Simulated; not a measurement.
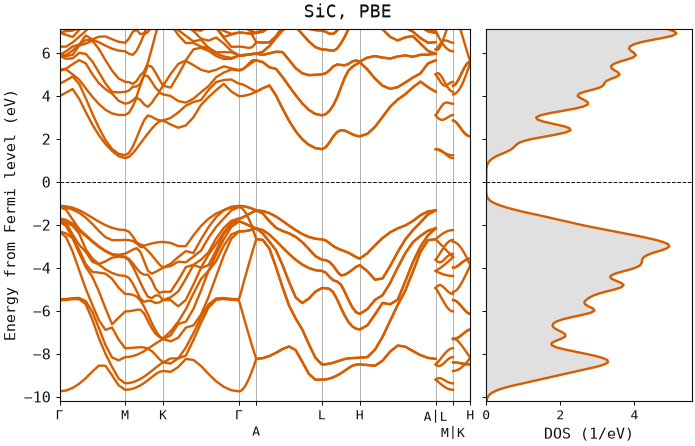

Band structure and density of states. Energies are counted from the Fermi level. The DOS curve is built from the levels of the k mesh with Gaussians 0.55 eV wide, which also blur the band edges; ripples of that width can come from the mesh.

Input of the run:

```yaml
crystal:
  lattice:
    - [3.0756941497, 0.0, 0.0]
    - [-1.5378470748, 2.6636292679, 0.0]
    - [0.0, 0.0, 10.07064648]
  atoms:
    - { symbol: Si, position: [0.0, 0.0, 0.18789438] }
    - { symbol: Si, position: [0.0, 0.0, 0.68789438] }
    - { symbol: Si, position: [0.3333333333, 0.6666666667, 0.43784198] }
    - { symbol: Si, position: [0.6666666667, 0.3333333333, 0.93784198] }
    - { symbol: C, position: [0.0, 0.0, 0.00046005] }
    - { symbol: C, position: [0.0, 0.0, 0.50046005] }
    - { symbol: C, position: [0.3333333333, 0.6666666667, 0.24980259] }
    - { symbol: C, position: [0.6666666667, 0.3333333333, 0.74980259] }
hamiltonian:
  xc: pbe
  pseudopotentials: { kind: paw }
kpoints:
  mp_grid: { grid: [10, 10, 3] }
  band_path:
    path:
      - [[0.0, 0.0, 0.0], [0.5, 0.0, 0.0], [0.3333333333, 0.3333333333, 0.0], [0.0, 0.0, 0.0], [0.0, 0.0, 0.5], [0.5, 0.0, 0.5], [0.3333333333, 0.3333333333, 0.5], [0.0, 0.0, 0.5]]
      - [[0.5, 0.0, 0.5], [0.5, 0.0, 0.0]]
      - [[0.3333333333, 0.3333333333, 0.0], [0.3333333333, 0.3333333333, 0.5]]
    npoints: 10
scf:
  occupations: { method: fermi_dirac, width: 0.05 }
  n_extra_bands: 20
output:
  forces: true
  stress: true
  eigenvalues: true
  fatbands: false
```

System: SiC, space group P6_3mc (No. 186), 8 atoms in the cell.

Method: PBE, built-in PAW, no spin polarisation, no spin-orbit coupling, 10×10×3 k mesh, 420 eV cutoff, Fermi-Dirac smearing of 0.05 eV.

> What does the band structure say about the gap?

The material is gapped. The gap along this path is 2.23 eV and indirect, from the valence-band top at Γ to the conduction-band bottom at M; the smallest direct gap is 3.35 eV, at M.

> How much do the top valence band and the lowest conduction band disperse along the path?

The top valence band spans 2.5 eV and the lowest conduction band 3.6 eV.

LDA, GGA and most meta-GGA functionals understate gaps. The cell is at 4 GPa in this functional. The cell is a database's computed one.

Time and hardware: the PBE band structure behind this (8 atoms in its input) took 5.1 s on 4 threads of Intel Xeon at 2.7 GHz, with a peak memory of 0.46 GiB. Launch command: `dft run input.yaml --threads 4 --pin off --max-ram 11264MiB --backend cpu --events-out ev --progress --plain --runs-dir out`. The host was shared, and the program was a development build.
